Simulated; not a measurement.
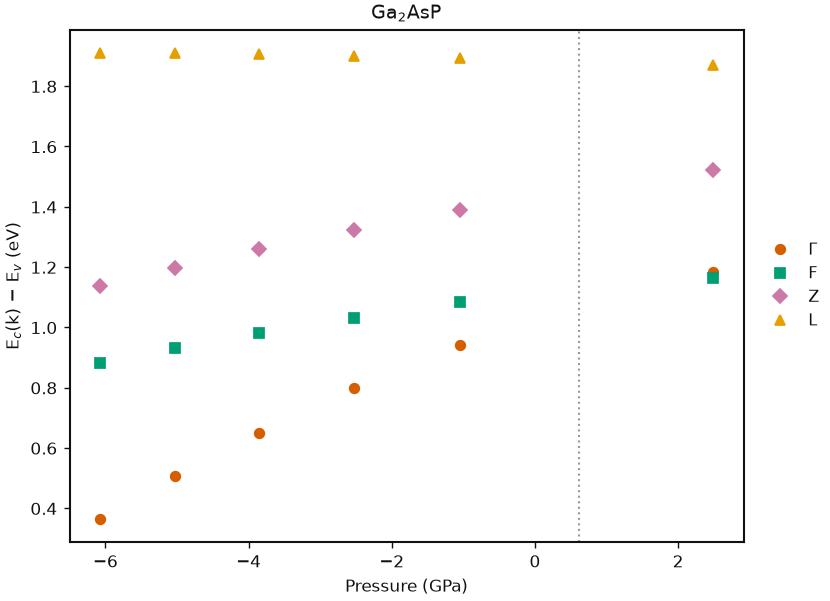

Lowest conduction level at each named k point, counted from the valence-band top at Γ. In reduced coordinates of the cell that was run, F is (0.5, 0.5, 0), Z is (0.5, 0.5, 0.5) and L is (0.5, 0, 0). One run is left out (dotted line).

System: Ga₂AsP, space group R3m (No. 160), 4 atoms in the primitive cell. The cell is scaled at fixed shape and fractional positions. At 21.46 Å³/atom, a = 3.930 Å, c = 19.252 Å (hexagonal axes). LDA, built-in PAW, no spin polarisation, no spin-orbit coupling, 8×8×8 k mesh, 420 eV cutoff.

```
pressure  Γ (eV)  F (eV)  Z (eV)  L (eV)  volume (Å³/atom)
−6.1 GPa    0.37    0.88    1.14    1.91             22.75
−5.0 GPa    0.51    0.93    1.20    1.91             22.32
−3.9 GPa    0.65    0.98    1.26    1.91             21.89
−2.5 GPa    0.80    1.03    1.32    1.90             21.46
−1.0 GPa    0.94    1.08    1.39    1.89             21.03
 2.5 GPa    1.18    1.16    1.52    1.87             20.17
```

> What does the missing run, at 0.6 GPa, give?

Fits through the other points give 1.07 eV at Γ (a parabola), 1.13 eV at F (a parabola), 1.46 eV at Z (a parabola) and 1.88 eV at L (a straight line). The run itself gives 1.08, 1.13, 1.45 and 1.88 eV, within 0.01 eV of the estimates.

> What are the pressure coefficients?

Straight lines through the points have slopes of +96 at Γ, +34 at F, +45 at Z and −5 at L (meV per GPa). The points bend away from straight lines by up to 0.06 eV, so these are means over the range.

Spin-orbit coupling is left out, which matters for As. The PAW data sets were made with another functional. LDA, GGA and most meta-GGA functionals understate gaps. The cell comes from a database of computed structures, and whether it is the stable form of this composition wasn't checked.

Wall time of the runs with 4 atoms in the input: LDA single point (6 runs), 7.4 to 13 s each; LDA band structure, 28 s. They ran on one thread of Intel Xeon at 2.3 GHz. Launch command: `dft run input.yaml --threads 1 --pin off --max-ram 3584MiB --backend cpu --events-out ev --progress --plain --runs-dir out`. Each time covers all that its run computed. The hosts were shared with other jobs. The program was a development build.
